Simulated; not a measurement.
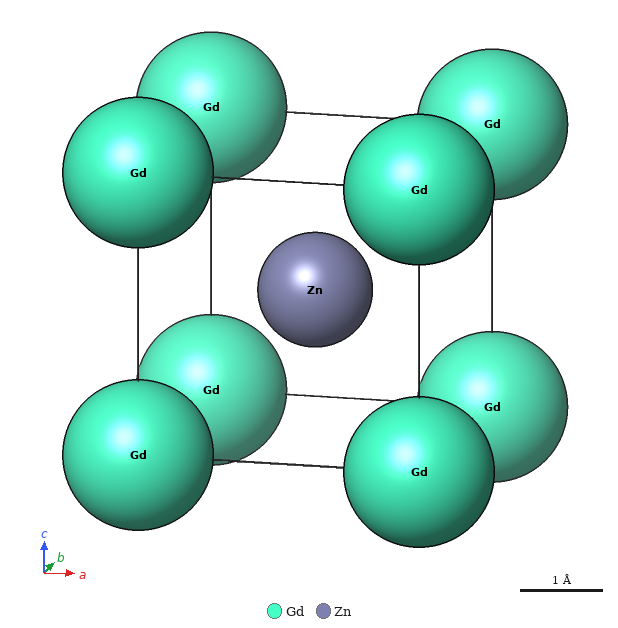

Crystal structure, spheres-only style, seen slightly off an axis. The frame is the conventional unit cell; atoms at its boundary are shown with their periodic copies. Cell: a = 3.58 Å, b = 3.58 Å, c = 3.58 Å, α = 90.00°, β = 90.00°, γ = 90.00°.

Shown is a structure as deposited in the Crystallography Open Database, scaled to 97.2 % of the listed volume, as it stood before any relaxation. It was run through an electronic-structure code as a DFT input.

> What is this?

The stoichiometry is GdZn. It is primitive cubic, space group Pm-3m (No. 221). In terms of structure types, this is caesium chloride (CsCl, B2) type. With Z = 1, the cell contains 1 Gd, 1 Zn. Around each Gd lie eight Zn in a cubic arrangement at about 3.1 Å. The coordination shell of Zn holds eight Gd in a cubic arrangement at about 3.1 Å.

All computed values are from the program, DFT, PAW plane waves, PBE. Settings: a 420 eV plane-wave basis, k-points about 0.25 Å⁻¹ apart, Fermi-Dirac smearing of 0.066 eV, collinear spins.

> Which atoms carry magnetic moments in this run, and how do they order?

The state reached is ferromagnetic. Sizes: Gd 7.1 μB; net moment 14.9 μB in the run's cell of 4 atoms.

> How large a gap does the method give, if there is one?

No gap: in this calculation bands cross the Fermi level.

> State the Bader charges by element.

Gd +1.06 e; Zn -1.06 e.

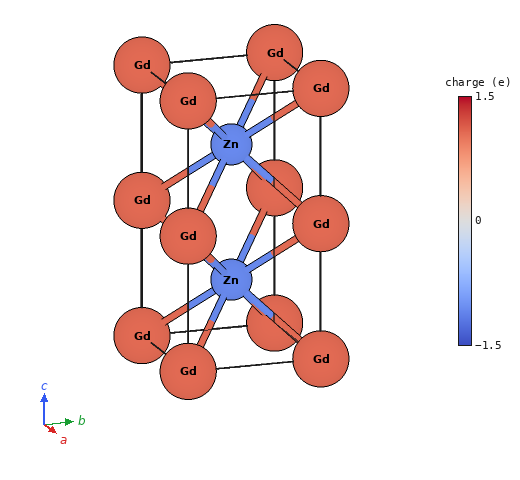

The atoms coloured by those charges. The run's cell of 4 atoms is drawn, so axes and origin can differ from the first picture.

> Does this geometry sit at a stationary point of the energy?

No. All forces vanish to within 0.01 eV/Å. The pressure is 1.1 GPa, so the cell would expand.

Run time: the run behind this (4 atoms in its input) took 28 s of wall time on one thread (processor not recorded). The program was a development build.
